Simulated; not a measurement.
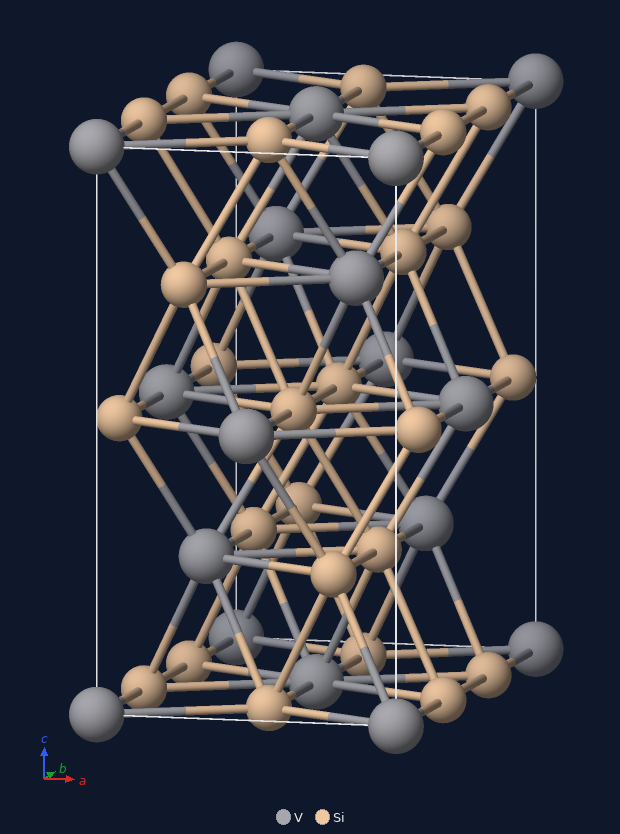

The crystal in a ball-and-stick representation, seen slightly off an axis. Thin lines show the conventional unit cell, with boundary atoms drawn in all their periodic places. Cell: a = 4.507 Å, b = 7.928 Å, c = 8.358 Å, α = 90.00°, β = 90.00°, γ = 90.00°.

Explain the picture.

The solid is VSi$_{2}$. Space group Fddd (No. 70), lattice face-centred orthorhombic. In the cell are 8 V, 16 Si, which makes 8 formula units.

The structure comes from a structure as deposited in the Crystallography Open Database, with elements exchanged, so it need not be a known form of the compound. Relaxation method: DFT PBEsol, scalar-relativistic, plane waves, PAW.

Time and hardware: the PBEsol cell relaxation behind this took 17 s (wall time) on 2 threads of AMD EPYC 7R43 (Zen 3). Shared host; development build.
